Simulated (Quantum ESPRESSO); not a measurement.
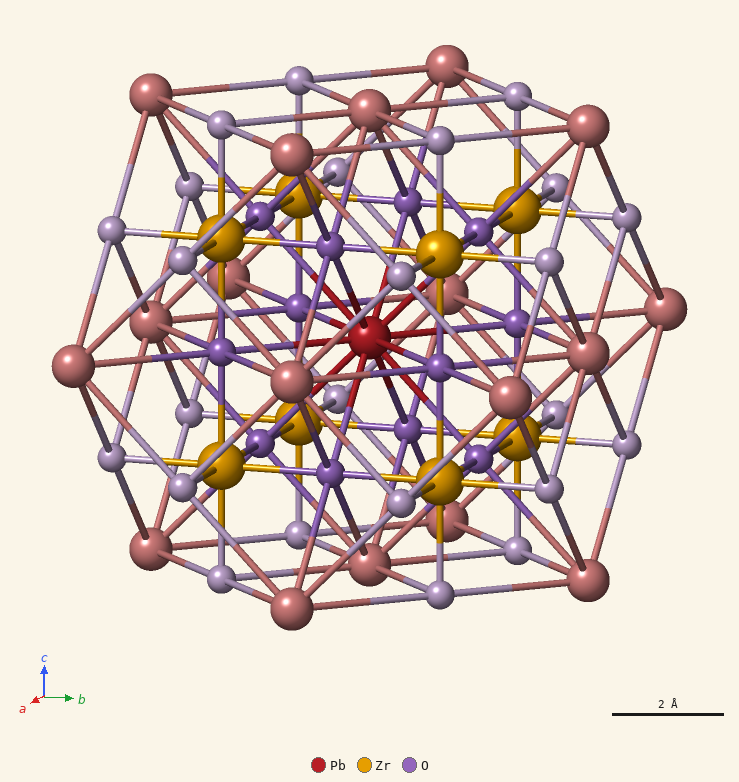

Figure 1. The structure as given in the input (ball-and-stick view of the cell of the calculation, seen slightly off an axis; neighbours outside the cell are drawn fainter). An atom can appear more than once, as a periodic image.

## Geometry relaxation, with input and output: ZrPbO3 (part 1 of 2)

- system: ZrPbO3 (Pm-3m, 5 atoms in the cell)
- method: Kohn-Sham DFT of a periodic cell, PBEsol, GBRV 1.5 PBEsol, no spin polarisation (Quantum ESPRESSO 7.5)

The structure derives from a Materials Project entry.

**Input file**
```
&CONTROL
  calculation = 'relax'
  prefix = 'pwscf'
  outdir = './tmp'
  pseudo_dir = './pseudo'
  tprnfor = .true.
  tstress = .true.
  disk_io = 'low'
  nstep = 40
  forc_conv_thr = 0.0004
  etot_conv_thr = 1d-05
/
&SYSTEM
  ibrav = 0
  nat = 5
  ntyp = 3
  ecutwfc = 45
  ecutrho = 360
  nbnd = 31
  occupations = 'smearing'
  smearing = 'fd'
  degauss = 0.00367493
/
&ELECTRONS
  conv_thr = 1d-09
  electron_maxstep = 120
  mixing_beta = 0.5
/
&IONS
  ion_dynamics = 'bfgs'
/
ATOMIC_SPECIES
Pb   207.2000 pb_pbesol_v1.uspp.F.UPF
Zr    91.2240 zr_pbesol_v1.uspp.F.UPF
O     15.9990 o_pbesol_v1.2.uspp.F.UPF
CELL_PARAMETERS bohr
   7.9537306469    0.0000000000    0.0000000000
   0.0000000000    7.9537306469    0.0000000000
   0.0000000000    0.0000000000    7.9537306469
ATOMIC_POSITIONS bohr
Pb     3.9768653234    3.9768653234    3.9768653234
Zr     0.0000000000    0.0000000000    0.0000000000
O      0.0000000000    3.9768653234    0.0000000000
O      0.0000000000    0.0000000000    3.9768653234
O      3.9768653234    0.0000000000    0.0000000000
K_POINTS automatic
6 6 6 0 0 0
```

Machine: 2 threads of Arm Neoverse V2, 24 GiB of memory available, shared host.

Launch command:
```bash
OMP_NUM_THREADS=1 mpirun -n 2 pw.x -nk 2 -in pw.in > pw.out
```

**What the program printed**
```
This program is part of the open-source Quantum ESPRESSO suite
     for quantum simulation of materials; please cite
         "P. Giannozzi et al., J. Phys.:Condens. Matter 21 395502 (2009);
         "P. Giannozzi et al., J. Phys.:Condens. Matter 29 465901 (2017);
         "P. Giannozzi et al., J. Chem. Phys. 152 154105 (2020);
          URL
     in publications or presentations arising from this work. More details at

     Message from routine setup:
     using ibrav=0 with symmetry is DISCOURAGED, use correct ibrav instead

     K-points division:     npool     =       2
     Subspace diagonalization in iterative solution of the eigenvalue problem:
     a serial algorithm will be used

     G-vector sticks info
     --------------------
     sticks:   dense  smooth     PW     G-vecs:    dense   smooth      PW
     Sum        1793     889    277                57777    20377    3407

     Using Slab Decomposition

     bravais-lattice index     =            0
     lattice parameter (alat)  =       7.9537  a.u.
     unit-cell volume          =     503.1676 (a.u.)^3
     number of atoms/cell      =            5
     number of atomic types    =            3
     number of electrons       =        44.00
     number of Kohn-Sham states=           31
     kinetic-energy cutoff     =      45.0000  Ry
     charge density cutoff     =     360.0000  Ry
     scf convergence threshold =      1.0E-09
     mixing beta               =       0.5000
     number of iterations used =            8  plain     mixing
     energy convergence thresh.=      1.0E-05
     force convergence thresh. =      4.0E-04
     Exchange-correlation= SLA  PW   PSX  PSC
                           (   1   4  10   8   0   0   0)
     nstep                     =           40

     celldm(1)=   7.953731  celldm(2)=   0.000000  celldm(3)=   0.000000
     celldm(4)=   0.000000  celldm(5)=   0.000000  celldm(6)=   0.000000

     crystal axes: (cart. coord. in units of alat)
               a(1) = (   1.000000   0.000000   0.000000 )
               a(2) = (   0.000000   1.000000   0.000000 )
               a(3) = (   0.000000   0.000000   1.000000 )

     reciprocal axes: (cart. coord. in units 2 pi/alat)
               b(1) = (  1.000000  0.000000  0.000000 )
               b(2) = (  0.000000  1.000000  0.000000 )
               b(3) = (  0.000000  0.000000  1.000000 )

     PseudoPot. # 1 for Pb read from file:
     pb_pbesol_v1.uspp.F.UPF
     Pseudo is Ultrasoft + core correction, Zval = 14.0
     Generated by new atomic code, or converted to UPF format
     Using radial grid of  899 points,  6 beta functions with:
                l(1) =   0
                l(2) =   0
                l(3) =   1
                l(4) =   1
                l(5) =   2
                l(6) =   2
     Q(r) pseudized with  6 coefficients,  rinner =    1.000   1.000   1.000
                                                       1.000   1.000

     PseudoPot. # 2 for Zr read from file:
     zr_pbesol_v1.uspp.F.UPF
     Pseudo is Ultrasoft + core correction, Zval = 12.0
     Generated by new atomic code, or converted to UPF format
     Using radial grid of  887 points,  6 beta functions with:
                l(1) =   0
                l(2) =   0
                l(3) =   1
                l(4) =   1
                l(5) =   2
                l(6) =   2
     Q(r) pseudized with  6 coefficients,  rinner =    1.200   1.200   1.200
                                                       1.200   1.200

     PseudoPot. # 3 for O  read from file:
     o_pbesol_v1.2.uspp.F.UPF
     Pseudo is Ultrasoft + core correction, Zval =  6.0
     Generated by new atomic code, or converted to UPF format
     Using radial grid of  737 points,  5 beta functions with:
                l(1) =   0
                l(2) =   0
                l(3) =   1
                l(4) =   1
                l(5) =   2
     Q(r) pseudized with  8 coefficients,  rinner =    0.900   0.900   0.900
                                                       0.900   0.900

     atomic species   valence    mass     pseudopotential
     Pb               14.00   207.20000     Pb( 1.00)
     Zr               12.00    91.22400     Zr( 1.00)
     O                 6.00    15.99900     O ( 1.00)

     48 Sym. Ops., with inversion, found

   Cartesian axes

     site n.     atom                  positions (alat units)
         1        Pb     tau(   1) = (   0.5000000   0.5000000   0.5000000  )
         2        Zr     tau(   2) = (   0.0000000   0.0000000   0.0000000  )
         3        O      tau(   3) = (   0.0000000   0.5000000   0.0000000  )
         4        O      tau(   4) = (   0.0000000   0.0000000   0.5000000  )
         5        O      tau(   5) = (   0.5000000   0.0000000   0.0000000  )

     number of k points=    20  Fermi-Dirac smearing, width (Ry)=  0.0037
                       cart. coord. in units 2pi/alat
        k(    1) = (   0.0000000   0.0000000   0.0000000), wk =   0.0092593
        k(    2) = (   0.0000000   0.0000000   0.1666667), wk =   0.0555556
        k(    3) = (   0.0000000   0.0000000   0.3333333), wk =   0.0555556
        k(    4) = (   0.0000000   0.0000000  -0.5000000), wk =   0.0277778
        k(    5) = (   0.0000000   0.1666667   0.1666667), wk =   0.1111111
        k(    6) = (   0.0000000   0.1666667   0.3333333), wk =   0.2222222
        k(    7) = (   0.0000000   0.1666667  -0.5000000), wk =   0.1111111
        k(    8) = (   0.0000000   0.3333333   0.3333333), wk =   0.1111111
        k(    9) = (   0.0000000   0.3333333  -0.5000000), wk =   0.1111111
        k(   10) = (   0.0000000  -0.5000000  -0.5000000), wk =   0.0277778
        k(   11) = (   0.1666667   0.1666667   0.1666667), wk =   0.0740741
        k(   12) = (   0.1666667   0.1666667   0.3333333), wk =   0.2222222
        k(   13) = (   0.1666667   0.1666667  -0.5000000), wk =   0.1111111
        k(   14) = (   0.1666667   0.3333333   0.3333333), wk =   0.2222222
        k(   15) = (   0.1666667   0.3333333  -0.5000000), wk =   0.2222222
        k(   16) = (   0.1666667  -0.5000000  -0.5000000), wk =   0.0555556
        k(   17) = (   0.3333333   0.3333333   0.3333333), wk =   0.0740741
        k(   18) = (   0.3333333   0.3333333  -0.5000000), wk =   0.1111111
        k(   19) = (   0.3333333  -0.5000000  -0.5000000), wk =   0.0555556
        k(   20) = (  -0.5000000  -0.5000000  -0.5000000), wk =   0.0092593

     Dense  grid:    57777 G-vectors     FFT dimensions: (  50,  50,  50)

     Smooth grid:    20377 G-vectors     FFT dimensions: (  36,  36,  36)

     Check: negative core charge=   -0.000003

     Initial potential from superposition of free atoms

     starting charge      43.9959, renormalised to      44.0000

     negative rho (up, down):  7.861E-02 0.000E+00
     Starting wfcs are   34 randomized atomic wfcs

     Self-consistent Calculation

     iteration #  1     ecut=    45.00 Ry     beta= 0.50
     Davidson diagonalization with overlap
     ethr =  1.00E-02,  avg # of iterations =  3.6

     negative rho (up, down):  7.922E-02 0.000E+00

     total energy              =    -359.47381055 Ry
     estimated scf accuracy    <       1.83720264 Ry

     iteration #  2     ecut=    45.00 Ry     beta= 0.50
     Davidson diagonalization with overlap
     ethr =  4.18E-03,  avg # of iterations =  2.0

     negative rho (up, down):  8.010E-02 0.000E+00

     total energy              =    -359.91787040 Ry
     estimated scf accuracy    <       1.33661572 Ry

     iteration #  3     ecut=    45.00 Ry     beta= 0.50
     Davidson diagonalization with overlap
     ethr =  3.04E-03,  avg # of iterations =  2.0

     negative rho (up, down):  8.099E-02 0.000E+00

     total energy              =    -360.16661058 Ry
     estimated scf accuracy    <       0.02524919 Ry

     iteration #  4     ecut=    45.00 Ry     beta= 0.50
     Davidson diagonalization with overlap
     ethr =  5.74E-05,  avg # of iterations =  4.0

     negative rho (up, down):  8.166E-02 0.000E+00

     total energy              =    -360.16917989 Ry
     estimated scf accuracy    <       0.00172359 Ry

     iteration #  5     ecut=    45.00 Ry     beta= 0.50
     Davidson diagonalization with overlap
     c_bands:  1 eigenvalues not converged
     c_bands:  1 eigenvalues not converged
     c_bands:  1 eigenvalues not converged
     ethr =  3.92E-06,  avg # of iterations = 10.1

     negative rho (up, down):  8.192E-02 0.000E+00

     total energy              =    -360.16928840 Ry
     estimated scf accuracy    <       0.00011928 Ry

     iteration #  6     ecut=    45.00 Ry     beta= 0.50
     Davidson diagonalization with overlap
     ethr =  2.71E-07,  avg # of iterations =  9.1

     negative rho (up, down):  8.197E-02 0.000E+00

     total energy              =    -360.16934049 Ry
     estimated scf accuracy    <       0.00005832 Ry

     iteration #  7     ecut=    45.00 Ry     beta= 0.50
     Davidson diagonalization with overlap
     ethr =  1.33E-07,  avg # of iterations =  2.0

     negative rho (up, down):  8.200E-02 0.000E+00

     total energy              =    -360.16935562 Ry
     estimated scf accuracy    <       0.00000572 Ry

     iteration #  8     ecut=    45.00 Ry     beta= 0.50
     Davidson diagonalization with overlap
     ethr =  1.30E-08,  avg # of iterations =  4.0

     negative rho (up, down):  8.200E-02 0.000E+00

     total energy              =    -360.16935874 Ry
     estimated scf accuracy    <       0.00000119 Ry

     iteration #  9     ecut=    45.00 Ry     beta= 0.50
     Davidson diagonalization with overlap
     ethr =  2.70E-09,  avg # of iterations =  1.4

     negative rho (up, down):  8.200E-02 0.000E+00

     total energy              =    -360.16935875 Ry
     estimated scf accuracy    <       0.00000018 Ry

     iteration # 10     ecut=    45.00 Ry     beta= 0.50
     Davidson diagonalization with overlap
     ethr =  4.11E-10,  avg # of iterations =  3.0

     negative rho (up, down):  8.200E-02 0.000E+00

     End of self-consistent calculation

          k = 0.0000 0.0000 0.0000 (  2553 PWs)   bands (ev):

   -37.9295 -16.1040 -16.1040 -16.1040  -7.4356  -7.0960  -7.0960  -6.6612
    -6.6612  -6.6612  -6.4418  -6.4418   2.7672   6.6369   6.6369   6.6369
     8.1557   8.1557   8.1557   8.6517   8.6517   8.6517  12.6695  12.6695
    12.6695  15.2319  15.2319  15.2319  16.2806  16.2806  18.1238
```

Cost: the PBEsol relaxation behind this (5 atoms in its input) needed 20 s (wall time) on 2 MPI ranks of Arm Neoverse V2. The machine was shared, so the time is rough.
